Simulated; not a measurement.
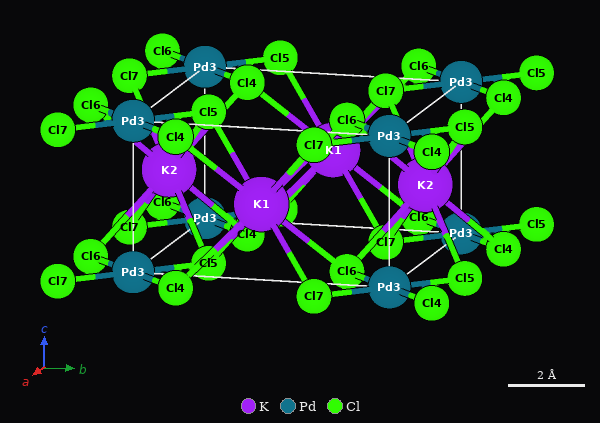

The starting point is solid K2PdCl4 (set up in P4/mmm) in its unrelaxed database cell. Style: ball-and-stick. Shown: the cell of the calculation, slightly off an axis.

Computed with DFT PBEsol, scalar-relativistic, plane waves, PAW. (plane-wave cutoff 420 eV; k-point mesh 4 × 4 × 8; occupations gaussian; smearing width 0.02 eV; no spin polarisation)

Change: The cell is strained by +6.1 % along c and +3.1 % across it (volume +12.7 %) and atoms are displaced by up to 0.04 Å (root mean square over those that move 0.03 Å) relative to the cell: Cl4 0.04 Å along [−2 1 0], K1 0.02 Å along −c. No relaxation follows.

Question: Predict the response.

Answer: It costs 27.0 meV per atom. The pressure goes from −0.1 to −2.3 GPa. The principal stresses (compression positive) are −1.5 GPa along c and −2.8 GPa across it. The largest forces, 0.52 eV/Å, act on Cl4, Cl5, Cl6 and Cl7; on Cl4 it points along [−1 −1 0]. The forces have little in common with the displacements (cosine 0.26). The gap on the k-mesh: 1.57 eV before, 1.45 eV after. Some distances before and after: Cl–K 3.231 → 3.331 to 3.411 Å, Cl–Pd 2.290 → 2.348 Å. The space group (tolerance 0.01 Å) goes from P4/mmm (No. 123) to P-4 (No. 81).

The changed structure in the same view:

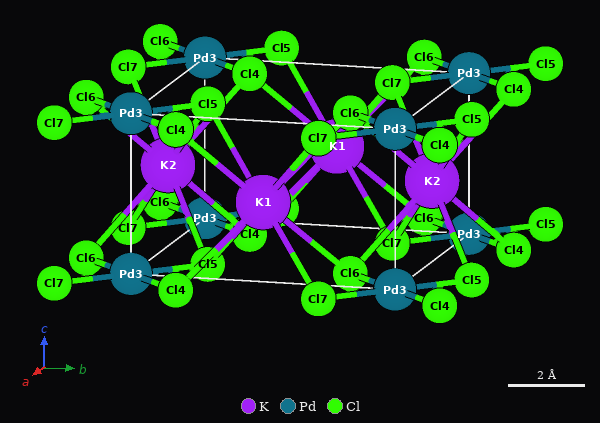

Time and hardware: of two timed runs behind this (PBEsol single point; inputs of 7 atoms), the shorter took 9.3 s of wall time and the longer 13 s, on one thread (processor not recorded). Launch command: `dft run input.yaml --threads 1 --pin off --max-ram 2560MiB --backend cpu --events-out ev --progress --plain --runs-dir out`. The program was a development build.
